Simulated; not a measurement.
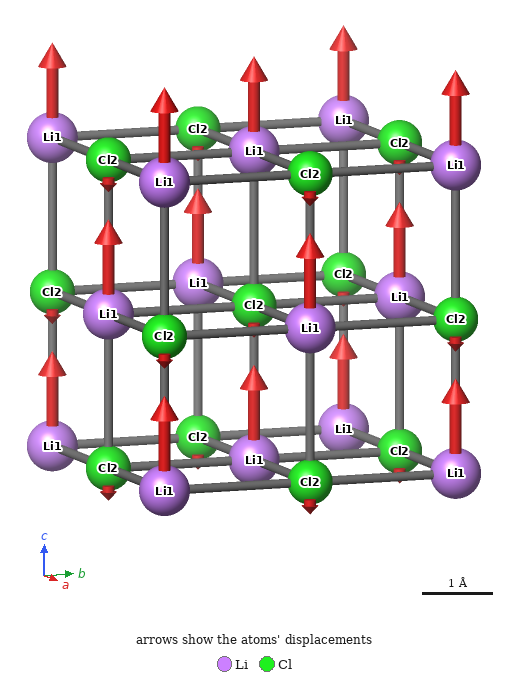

One vibrational mode of crystalline LiCl relaxed at 30 GPa at the zone centre. The red arrows give the relative displacements of the atoms. Style: ball-and-stick. Shown: the conventional cell (4 times the calculation's cell), slightly off an axis. Lengths and directions refer to the drawn axes.

Computed with an electronic-structure code, DFT PBEsol, scalar-relativistic, plane waves, PAW. (plane-wave cutoff 420 eV; k-point mesh 10 × 10 × 10; occupations fixed; target pressure 30 GPa; no spin polarisation)

Frequencies are those without the non-analytic (LO–TO) term.

**What mode is this, and where does it lie in the spectrum?**

This is the T₁u mode (triply degenerate; one member of the set is drawn) at 470 cm⁻¹, the only optical level, infrared-active by symmetry. The Li sublattice moves against the Cl sublattice, along c; it stretches short Cl–Li bonds (2.23 Å); the kinetic energy is shared as Li 84 %, Cl 16 %. Its infrared intensity is 14 (D/Å)²/amu for the set. The value is the transverse one; the longitudinal partner lies at 582 cm⁻¹.

Run time: the PBEsol phonon run behind this took 16 s (wall time) on one thread (processor not recorded). Command: `dft run input.yaml --threads 1 --pin off --max-ram 1228MiB --backend cpu --events-out ev --progress --plain --runs-dir out`. The program was a development build.
